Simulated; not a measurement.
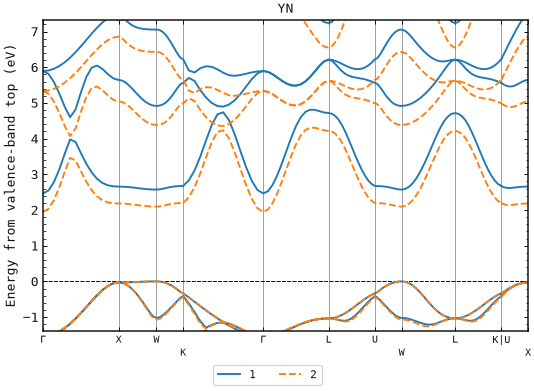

Band structures of zincblende YN, space group F-43m (No. 216), 2 atoms in the primitive cell (cubic a = 5.296 Å), by two methods on the same cell. Each is counted from its own valence-band top.

### Which curve is which? The methods: r2SCAN, LDA.

1 is r2SCAN; 2 is LDA. r2SCAN gives a gap of 2.46 eV along the path and LDA gives a gap of 1.95 eV along the path.

Settings. r2SCAN: built-in PAW, no spin polarisation, no spin-orbit coupling, 9×9×9 k mesh, 500 eV cutoff, Fermi-Dirac smearing of 0.05 eV. LDA: built-in PAW, no spin polarisation, no spin-orbit coupling, 9×9×9 k mesh, 420 eV cutoff, Fermi-Dirac smearing of 0.05 eV.

Bands are joined in order of energy. The cell is at −7 GPa in LDA and −2 GPa in r2SCAN. The PAW data sets were made with another functional. LDA, GGA and most meta-GGA functionals understate gaps. The usual form of YN is rocksalt.

Wall-clock times with 2 atoms in the input: LDA band structure, 3.6 s on 2 threads of Arm Neoverse V1; r2SCAN band structure, 6.9 s on 2 threads of Arm Neoverse V2. The times give a sense of scale, and aren't a controlled comparison. The hosts were shared with other jobs. The program was a development build.
